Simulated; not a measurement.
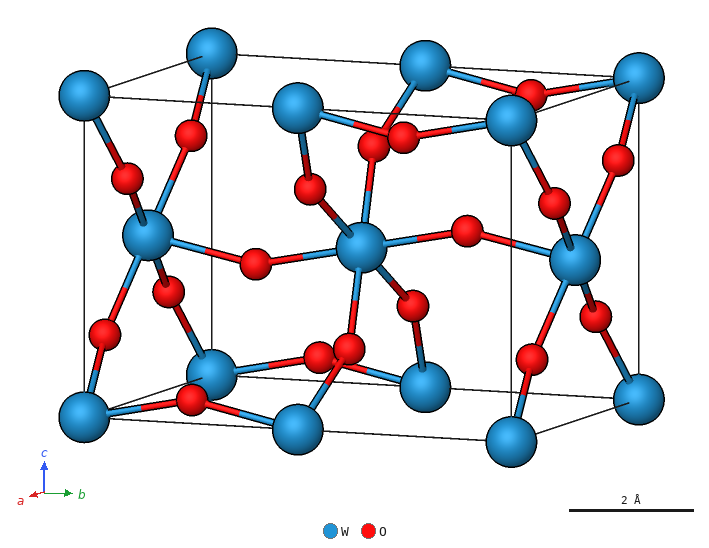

The figure gives a ball-and-stick picture of the atoms, viewed slightly off an axis. The box is the conventional unit cell; atoms on or close to its faces, edges and corners are drawn wherever they repeat.

The cell measures a = 5.34 Å, b = 7.47 Å, c = 5.24 Å, α = 90.00°, β = 90.00°, γ = 90.00°.

Bonding distances used: O–W up to 2.40 Å (cut-off distances).

The composition is WO3.

**Space group?**

Pnma (No. 62), with W on 4a, O on 8d and O on 4c.

**What lies around W?**

Six O in an octahedral arrangement at about 1.9 Å.

**How far does the bonding extend?**

The bonds build a three-dimensional framework.

Starting structure: a structure listed in the Materials Project. Earlier steps of the study may have refined or changed the cell and positions. An electronic-structure calculation with the program was run on it.

A run of the calculation behind this (16 atoms in its input) needed 4.5 min (wall time) on one thread of Arm Neoverse V1. The host was shared, and the program was a development build.
